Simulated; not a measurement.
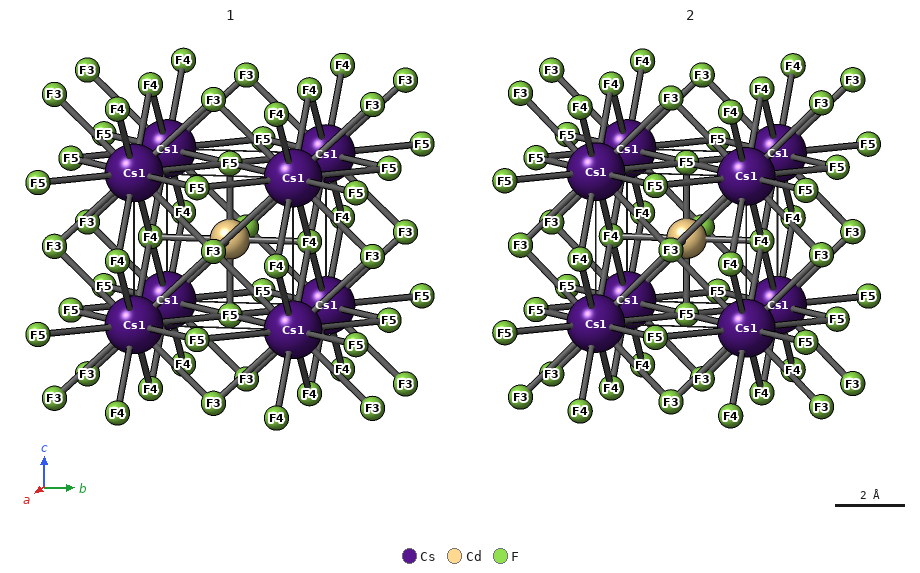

Two geometries of a crystal of CsCdF3 (built on the database structure type) at its r2SCAN-relaxed geometry: one is the relaxed structure, the other was perturbed away from it. A ball-and-stick model of the cell of the calculation, seen slightly off an axis.

Computed with DFT, r2SCAN, plane waves, PAW. (plane-wave cutoff 500 eV; k-point mesh 6 × 6 × 6; occupations fixed; no spin polarisation)

Question: Which one is perturbed?

Answer: Structure 1 is the perturbed one. The cell is strained by 0.0 % along c and +5.6 % across it (volume +11.6 %). The atoms were relaxed with r2SCAN under that strain, and this is a single point on that geometry. Energy change: +45.0 meV per atom. The pressure goes from 0.0 to −5.2 GPa. The principal stresses (compression positive) are −3.5 GPa along c and −6.1 GPa across it. All forces vanish by symmetry. The band gap: 4.15 eV before, 3.81 eV after. Some distances before and after: Cs–F 3.165 → 3.256 to 3.344 Å, Cd–F 2.238 → 2.238 to 2.364 Å. The space group (tolerance 0.01 Å) goes from Pm-3m (No. 221) to P4/mmm (No. 123).

Time and hardware: of two timed runs behind this (r2SCAN single point; inputs of 5 atoms), the shorter took 2.7 s of wall time and the longer 4.7 s, on 4 threads of Arm Neoverse V2. Launch command: `dft run input.yaml --threads 4 --pin off --max-ram 4608MiB --backend cpu --events-out ev --progress --plain --runs-dir out`. The hosts were shared, and the program was a development build.
